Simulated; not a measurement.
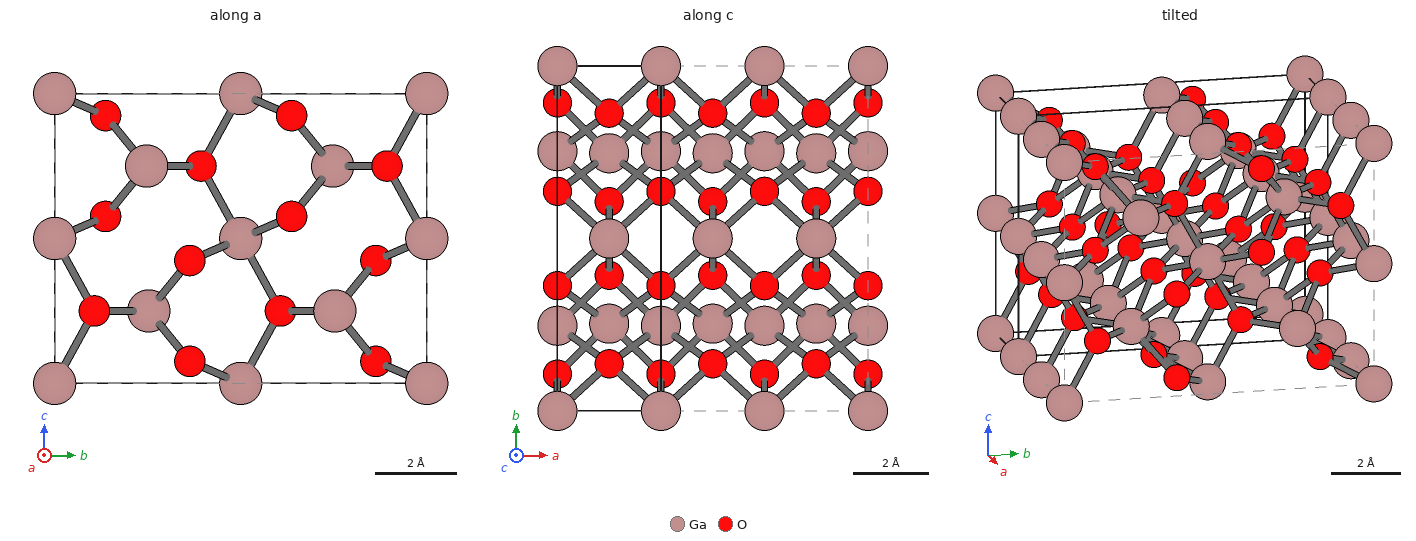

Structure drawing (ball-and-stick), viewed along the a axis, along the c axis and slightly off an axis. The conventional unit cell (solid box) is repeated to 3×1×1 cells. Cell: a = 2.773 Å, b = 9.240 Å, c = 7.197 Å, α = 90.00°, β = 90.00°, γ = 90.00°.

State composition, symmetry and coordination.

The structure is one of Ga2O3. The symmetry is that of Cmcm (No. 63), on a base-centred orthorhombic lattice. With Z = 4, the cell contains 8 Ga, 12 O. Ga bonds to six O at about 1.9 to 2.1 Å. The neighbours of O are four Ga at about 1.9 to 2.1 Å. The bonds build a three-dimensional framework.

Starting structure: a structure listed in the Materials Project. This is the structure after a relaxation with the program, DFT r2SCAN, scalar-relativistic, plane waves, PAW.

Cost: a run of the r2SCAN cell relaxation behind this (10 atoms in its input) needed 6 min of wall time on 2 threads of Intel Xeon at 2.5 GHz (Skylake/Cascade Lake), with a peak memory of 1 GiB. The host was shared, so the time is rough. The program was a development build.
